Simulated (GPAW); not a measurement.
# ZrS2 (P-3m1) in GPAW: a series of runs

The runs below take ZrS2 through band structure, with PBEsol, PBE, LDA.

All numbers are computed with GPAW 26.7.0; they aren't measurements. Logs are shortened: lines on timing, memory, paths and dates and some standing lists are left out, and cuts for length are marked. The log counts tension as positive stress, the text compression.

**The experiment to reproduce.**

“Stress-Tuned Optical Transitions in Layered 1T-MX2 (M= Hf, Zr, Sn; X= S, Se) Crystals”, 2022, arxiv:2210.12074 quotes, for a bulk crystal of ZrS2: band gap 1.68 eV (indirect).

The runs below are set against these values where they give the same quantity.

## 1. The structure

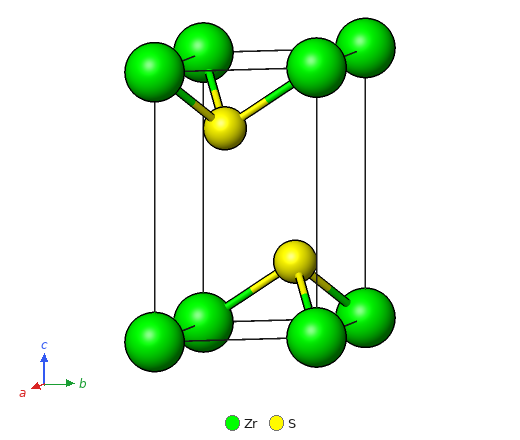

The structure, seen slightly off an axis (zirconium green, sulfur yellow).

The cell is a database's computed one.

## 2. Band structure, PBEsol

run.py

```python
from ase.dft.bandgap import bandgap
from ase.io import read, write
from ase.units import GPa
from gpaw import GPAW, PW, setup_paths

setup_paths.insert(0, '.')

atoms = read('POSCAR')

calc = GPAW(mode=PW(600),
            xc='PBEsol',
            kpts={'size': (8, 8, 5), 'gamma': True},
            occupations={'name': 'fermi-dirac', 'width': 0.05},
            nbands=24,
            convergence={'density': 1e-05, 'energy': 1e-05},
            maxiter=150,
            txt='gpaw.txt')
atoms.calc = calc
energy = atoms.get_potential_energy()
forces = atoms.get_forces()
stress = atoms.get_stress()
calc.write('gs.gpw')
write('result.traj', atoms)
print(f'Energy: {energy:.6f} eV')
print('Forces (eV/A):')
print(forces.round(4))
print('Stress (GPa):', (stress / GPa).round(3))
print('Fermi level:', round(calc.get_fermi_level(), 4), 'eV')
print(f'Gap: {bandgap(calc)[0]:.4f} eV, direct: {bandgap(calc, direct=True)[0]:.4f} eV')

path = atoms.cell.bandpath('GMKGALHA,LM,KH', npoints=100, eps=1e-4)
bs_calc = calc.fixed_density(kpts=path, symmetry='off', nbands=39,
                             convergence={'bands': 'CBM+6.0', 'eigenstates': 1e-6}, txt='bands.txt')
bs = bs_calc.band_structure()
bs.write('bs.json')
print(f'Gap on the path: {bandgap(bs_calc)[0]:.4f} eV')
```

POSCAR

```
ZrS2
1.0
    3.6913825498      0.0000000000      0.0000000000
   -1.8456912749      3.1968310632      0.0000000000
    0.0000000000      0.0000000000      6.0410770100
Zr S
1 2
Direct
    0.0000000000      0.0000000000      0.0000000000
    0.3333333333      0.6666666667      0.2379099700
    0.6666666667      0.3333333333      0.7620900300
```

Potentials or basis: PAW data sets generated in the run's folder for this functional, pw.

On the command line:

```bash
> gpaw-setup -f PBEsol S Zr
> OMP_NUM_THREADS=1 python run.py
```

gpaw.txt:

```text
__  _  _
 | _ |_)|_||  |
 |__||  | ||/\| - 26.7.0

Input parameters:
  mode=PW(ecut=600.0),
  convergence={'density': 1e-05, 'energy': 1e-05},
  kpts=MonkhorstPack(size=(8, 8, 5), gamma=True),
  maxiter=150,
  nbands=24,
  occupations=Occupations(name='fermi-dirac', width=0.05),
  xc=XC(name='PBEsol')

Diagonalizing LCAO Hamiltonian
Converting LCAO to pw mode

            S

        S

       Zr

Atoms  # Å, Bohr magnetons
|   | symbol |         x |        y |        z |    initial magnetic moments |
|---|--------|-----------|----------|----------|-----------------------------|
| 0 |     Zr |  0.000000 | 0.000000 | 0.000000 | ( 0.0000,  0.0000,  0.0000) |
| 1 |      S | -0.000000 | 2.131221 | 1.437232 | ( 0.0000,  0.0000,  0.0000) |
| 2 |      S |  1.845691 | 1.065610 | 4.603845 | ( 0.0000,  0.0000,  0.0000) |

Unit cell  # Å
| periodic |         x |        y |        z |  lengths |     angles |
|----------|-----------|----------|----------|----------|------------|
|      yes |  3.691383 | 0.000000 | 0.000000 | 3.691383 |  90.000000 |
|      yes | -1.845691 | 3.196831 | 0.000000 | 3.691383 |  90.000000 |
|      yes |  0.000000 | 0.000000 | 6.041077 | 6.041077 | 120.000000 |

Number of symmetries: 12
Symmetry operations  # r_c * U_cc + t_c -> r_c
|    | kind |            matrix            |
|----|------|------------------------------|
|  0 |  σ   |  1, 1, 0,  0,-1, 0,  0, 0, 1 |
|  1 |  S6  |  1, 1, 0, -1, 0, 0,  0, 0,-1 |
|  2 |  E   |  1, 0, 0,  0, 1, 0,  0, 0, 1 |
|  3 |  C2  |  1, 0, 0, -1,-1, 0,  0, 0,-1 |
|  4 |  C2  |  0, 1, 0,  1, 0, 0,  0, 0,-1 |
|  5 |  C3  |  0, 1, 0, -1,-1, 0,  0, 0, 1 |
|  6 |  S6  |  0,-1, 0,  1, 1, 0,  0, 0,-1 |
|  7 |  σ   |  0,-1, 0, -1, 0, 0,  0, 0, 1 |
|  8 |  σ   | -1, 0, 0,  1, 1, 0,  0, 0, 1 |
|  9 |  i   | -1, 0, 0,  0,-1, 0,  0, 0,-1 |
| 10 |  C3  | -1,-1, 0,  1, 0, 0,  0, 0, 1 |
| 11 |  C2  | -1,-1, 0,  0, 1, 0,  0, 0,-1 |

BZ-sampling:
  Number of BZ points: 320
  Number of IBZ points: 40

  Monkhorst-Pack size: [8, 8, 5]
  Monkhorst-Pack shift: [0.0625, 0.0625, 0.0]

K-points  # in reciprocal-cell coordinates
|     |                                coordinates |     weight |
|-----|--------------------------------------------|------------|
|   0 | (  0.00000000,   0.00000000,   0.00000000) | 0.00312500 |
|   1 | (  0.00000000,   0.00000000,   0.20000000) | 0.00625000 |
|   2 | (  0.00000000,   0.00000000,   0.40000000) | 0.00625000 |
|   3 | (  0.12500000,   0.00000000,  -0.40000000) | 0.01875000 |
|   4 | (  0.12500000,   0.00000000,  -0.20000000) | 0.01875000 |
|   5 | (  0.12500000,   0.00000000,   0.00000000) | 0.01875000 |
|   6 | (  0.12500000,   0.00000000,   0.20000000) | 0.01875000 |
|   7 | (  0.12500000,   0.00000000,   0.40000000) | 0.01875000 |
|   8 | (  0.25000000,  -0.12500000,   0.00000000) | 0.01875000 |
|   9 | (  0.25000000,  -0.12500000,   0.20000000) | 0.03750000 |
| ... |                                            |            |
|  39 | (  0.50000000,   0.50000000,   0.40000000) | 0.01875000 |

Plane wave coefficients: 2430
Cutoff: 600.0 eV

Spin-components: 1 (collinear spins)
Bands:           24
Projectors:      16
Spin-degeneracy: 2
Datatype:        complex128

Parallelization:
  kpt:    1
  domain: 1
  band:   1

Density:
  Valence electrons: 24.0
  Components: 1
  Grid points: [21 21 35]
  Charge: 0.0  # |e|

Potential:
  Grid points: [21 21 35]

species:
  Zr:
    name:    Zirconium
    Z:       40.0
    valence: 12
    core:    28
    charge:  0.0  # [|e|]
    compensation charges:
      type: gauss
      rc: 0.40  # [Å]
      lmax: 2
    cutoffs:
      filter: 2.39  # [Å]
      core: 1.59  # [Å]
    projectors
    | kind |    occ | energy [eV] | rcut [Å] |
    |------|--------|-------------|----------|
    |   4s |  2.000 |     -54.429 |    1.323 |
    |   5s |  2.000 |      -4.463 |    1.323 |
    |   4p |  6.000 |     -32.434 |    1.334 |
    |   5p |  0.000 |      -1.454 |    1.334 |
    |   4d |  2.000 |      -3.613 |    1.244 |
    |    d |        |      23.598 |    1.244 |

    Using partial waves for Zr as LCAO basis

  S:
    name:    Sulfur
    Z:       16.0
    valence: 6
    core:    10
    charge:  0.0  # [|e|]
    compensation charges:
      type: gauss
      rc: 0.24  # [Å]
      lmax: 2
    cutoffs:
      filter: 1.77  # [Å]
      core: 1.66  # [Å]
    projectors
    | kind |    occ | energy [eV] | rcut [Å] |
    |------|--------|-------------|----------|
    |   3s |  2.000 |     -17.192 |    0.974 |
    |   3p |  4.000 |      -6.978 |    0.979 |
    |    s |        |      10.020 |    0.974 |
    |    p |        |      20.234 |    0.979 |
    |    d |        |       0.000 |    0.900 |

    Using partial waves for S as LCAO basis

Reference energy: -119518.249540  # eV

eigensolver:
  PPCG
  Converge bands: occupied
  niter=2

density mixing:
  MSR1-Mixer
  Pratt-step length: 0.05
  Maximum mixing coefficient: 0.75
  Old densities: 10
  SVD Regularization: 0.005
  Good broyden scale: 1.0
  Trust region scale: 1.0
  Backstep threshold: 4.0
  History deletion threshold: 6.0
  Fourier metric: weight=20.0, sigma=0.015

occupation numbers:
  Fermi-Dirac:
    width: 0.0500  # eV

poisson solver:
  ecut: 4800.0  # eV

xc functional:
  name: PBEsol with 2 nearest neighbor stencil

convergence criteria:
- Maximum integral of absolute [dens]ity change: 1e-05 electrons / valence electron
- Maximum [total energy] change in last 3 cyles: 1e-05 eV / valence electron
- Maximum integral of absolute [eigenst]ate change: 4e-08 eV^2 / valence electron
maximum number of iterations: 150

SCF iterations
|iter     | |      energy | eigst |  dens |
|---------|-|-------------|-------|-------|
|iter:   1| |  -22.127874 | +0.19 |       |
|iter:   2| |  -21.970547 | -1.47 | -1.04 |
|iter:   3| |  -21.425706 | -1.17 | -1.09 |
|iter:   4| |  -21.408591 | -2.18 | -1.57 |
|iter:   5| |  -21.399670 | -2.88 | -1.81 |
|iter:   6| |  -21.397866 | -3.54 | -2.05 |
|iter:   7| |  -21.397868 | -5.09 | -3.31 |
|iter:   8| |  -21.397870c| -6.42 | -3.74 |
|iter:   9| |  -21.397870c| -7.90c| -4.62 |
|iter:  10| |  -21.397870c| -8.67c| -5.36c|

Converged in 10 steps
Energy contributions relative to reference atoms: (reference = -119518.249540)

Energy contributions:
  Kinetic:          13.635625
  Coulomb:         -17.960184
  Zero:              0.482521
  External:          0.000000
  Xc:              -17.555830
  Entropy:          -0.000003
  Spinorbit:         0.000000
  ----------------------------
  Free energy:     -21.397871
  Extrapolated:    -21.397870

dipole moment: (-6.748447, -11.688653, -22.088139)  # |e|*Ang

Fermi level: 4.963
Eigenvalues  # (at kpt = [0.000, 0.000, 0.000])
| band index |      eig [eV] | occ [0-2] |
|------------|---------------|-----------|
|          0 |       -44.413 |     2.000 |
|        ... |               |           |
|          4 |        -8.104 |     2.000 |
|          5 |        -6.689 |     2.000 |
|          6 |         0.221 |     2.000 |
|          7 |         1.700 |     2.000 |
|          8 |         1.700 |     2.000 |
|          9 |         4.391 |     2.000 |
[... 8 lines left out ...]
|         18 |        10.219 |     0.000 |
|         19 |        13.941 |     0.000 |
|        ... |               |           |
|         23 |        18.290 |     0.000 |

Gap: 0.981 eV
Transition (v -> c):
  (s=0, k=5, n=11, [0.12, 0.00, 0.00]) -> (s=0, k=39, n=12, [0.50, 0.50, 0.40])
Direct/indirect transitions are different
Direct gap: 1.579 eV
Transition at: (s=0, k=0, n=11, [0.00, 0.00, 0.00])

Forces  # eV/Ang
|        x |        y |        z |
|----------|----------|----------|
|  0.00000 |  0.00000 |  0.00000 |  # Zr   0
| -0.00000 |  0.00000 | -0.17340 |  # S    1
| -0.00000 | -0.00000 |  0.17340 |  # S    2

Stress tensor  # eV/Ang^3
|        x |        y |        z |
|----------|----------|----------|
| 0.021222 | 0.000000 | 0.000000 |
| 0.000000 | 0.021222 | 0.000000 |
| 0.000000 | 0.000000 | 0.009814 |

# Writing to gs.gpw (mode='')
```

stdout:

```text
Energy: -21.397870 eV
Forces (eV/A):
[[ 0.      0.      0.    ]
 [-0.      0.     -0.1734]
 [-0.     -0.      0.1734]]
Stress (GPa): [3.4   3.4   1.572 0.    0.    0.   ]
Fermi level: 4.9632 eV
Gap: 0.9814 eV, direct: 1.5786 eV
Gap on the path: 0.9537 eV
```

bands.txt:

```text
Diagonalizing LCAO Hamiltonian
Converting LCAO to pw mode
convergence criteria:
- Maximum integral of absolute [eigenst]ate change: 1e-06 eV^2 / valence electron
maximum number of iterations: 150

SCF iterations
|iter     | |      energy | eigst |  dens |
|---------|-|-------------|-------|-------|
|iter:   1| |             | +0.93 |       |
[... 105 lines left out ...]
         [0.33333333, 0.33333333, 0.0625    ],
         [0.33333333, 0.33333333, 0.125     ],
         [0.33333333, 0.33333333, 0.1875    ],
         [0.33333333, 0.33333333, 0.25      ],
         [0.33333333, 0.33333333, 0.3125    ],
         [0.33333333, 0.33333333, 0.375     ],
         [0.33333333, 0.33333333, 0.4375    ],
         [0.33333333, 0.33333333, 0.5       ]])),
  maxiter=150,
  nbands=39,
  occupations=Occupations(name='fermi-dirac', width=0.05),
  symmetry=Symmetry(point_group=False, time_reversal=False),
  xc=XC(name='PBEsol')
```

Wall time 1.8 min (1 thread of Arm Neoverse V2, shared host); peak memory 0.43 GiB.

Results:

```
Free energy             : -21.3979 eV
Pressure                : -2.8 GPa
Largest force           : 0.173 eV/Å
Band gap on the k mesh  : 0.98 eV, indirect (least direct gap 1.58 eV)
Band gap along the path : 0.95 eV, indirect (least direct gap 1.58 eV)
```

Forces on the atoms (eV/Å):
```
Zr   0.000  0.000  0.000
S    0.000  0.000 -0.173
S    0.000  0.000  0.173
```

Stress tensor (GPa, compression positive):
```
-3.40  0.00  0.00
 0.00 -3.40  0.00
 0.00  0.00 -1.57
```

Levels at the corners of the path, in eV from the valence-band top:
```
point  band 9  band 10  band 11  band 12  band 13  band 14  band 15  band 16
    Γ   -2.78    -0.09    -0.09    -0.05     1.52     1.52     2.36     4.99
    M   -2.45    -2.38    -1.68    -1.18     1.13     3.19     3.45     5.67
    K   -3.31    -1.99    -1.99    -1.44     2.12     3.14     3.14     4.96
    Γ   -2.78    -0.09    -0.09    -0.05     1.52     1.52     2.36     4.99
    A   -2.75    -1.62    -0.19    -0.19     1.50     1.50     2.68     5.28
    L   -2.56    -2.22    -0.98    -0.80     0.95     3.19     3.45     5.28
    H   -3.08    -1.88    -1.75    -1.75     2.22     2.88     2.88     5.48
    A   -2.75    -1.62    -0.19    -0.19     1.50     1.50     2.68     5.28
    L   -2.56    -2.22    -0.98    -0.80     0.95     3.19     3.45     5.28
    M   -2.45    -2.38    -1.68    -1.18     1.13     3.19     3.45     5.67
    K   -3.31    -1.99    -1.99    -1.44     2.12     3.14     3.14     4.96
    H   -3.08    -1.88    -1.75    -1.75     2.22     2.88     2.88     5.48
```

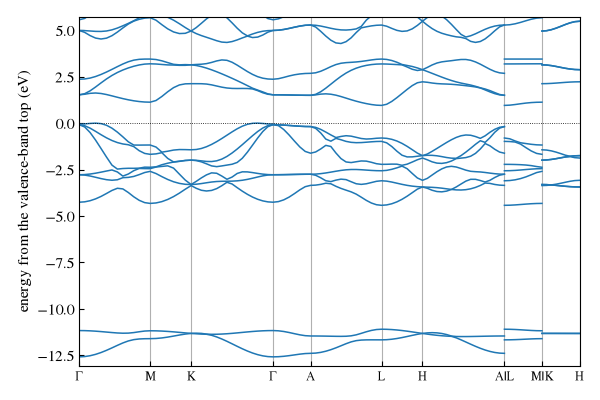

Bands along the path. Deeper bands lie below the picture.

Caveat: this functional lacks dispersion, which binds the layers, so pressure and spacing across them come out too large.

## 3. Band structure, PBE

run.py, as its differences from that of step 2:

```diff
@@ -3,5 +3,3 @@
 from ase.units import GPa
-from gpaw import GPAW, PW, setup_paths
-
-setup_paths.insert(0, '.')
+from gpaw import GPAW, PW
 
@@ -10,3 +8,3 @@
 calc = GPAW(mode=PW(600),
-            xc='PBEsol',
+            xc='PBE',
             kpts={'size': (8, 8, 5), 'gamma': True},
```

POSCAR is that of step 2.

Potentials or basis: GPAW PAW data sets (gpaw-data 1.2.1), pw.

On the command line:

```bash
> OMP_NUM_THREADS=1 python run.py
```

Wall time 1.8 min (1 thread of Arm Neoverse V2, shared host); peak memory 0.43 GiB.

Results (log left out):

| Property | Result |
| --- | --- |
| Free energy | -20.3074 eV |
| Pressure | 0.2 GPa |
| Largest force | 0.016 eV/Å |
| Band gap on the k mesh | 1.05 eV, indirect (least direct gap 1.63 eV) |
| Band gap along the path | 1.03 eV, indirect (least direct gap 1.63 eV) |

Forces in eV/Å, atoms in the order of the input:
```
Zr   0.000  0.000  0.000
S    0.000  0.000  0.016
S    0.000  0.000 -0.016
```

Stress tensor (GPa, compression positive):
```
-0.19  0.00  0.00
 0.00 -0.19  0.00
 0.00  0.00  0.92
```

Levels at the corners of the path, in eV from the valence-band top:
| point | band 10 | band 11 | band 12 | band 13 | band 14 | band 15 |
| --- | --- | --- | --- | --- | --- | --- |
| Γ | -0.09 | -0.09 | -0.05 | 1.58 | 1.58 | 2.43 |
| M | -2.34 | -1.65 | -1.17 | 1.19 | 3.23 | 3.49 |
| K | -1.97 | -1.97 | -1.42 | 2.19 | 3.18 | 3.18 |
| Γ | -0.09 | -0.09 | -0.05 | 1.58 | 1.58 | 2.43 |
| A | -1.57 | -0.19 | -0.19 | 1.56 | 1.56 | 2.74 |
| L | -2.20 | -0.98 | -0.79 | 1.03 | 3.23 | 3.49 |
| H | -1.85 | -1.74 | -1.74 | 2.29 | 2.93 | 2.93 |
| A | -1.57 | -0.19 | -0.19 | 1.56 | 1.56 | 2.74 |
| L | -2.20 | -0.98 | -0.79 | 1.03 | 3.23 | 3.49 |
| M | -2.34 | -1.65 | -1.17 | 1.19 | 3.23 | 3.49 |
| K | -1.97 | -1.97 | -1.42 | 2.19 | 3.18 | 3.18 |
| H | -1.85 | -1.74 | -1.74 | 2.29 | 2.93 | 2.93 |

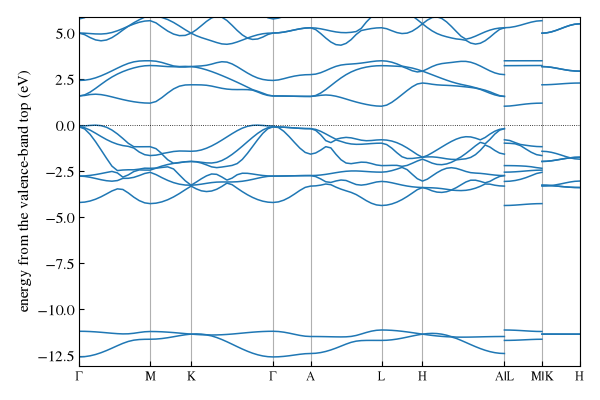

Bands along the path. Deeper bands lie below the picture.

Caveat: this functional lacks dispersion, which binds the layers, so pressure and spacing across them come out too large.

(Continued in part 2 of 2.)
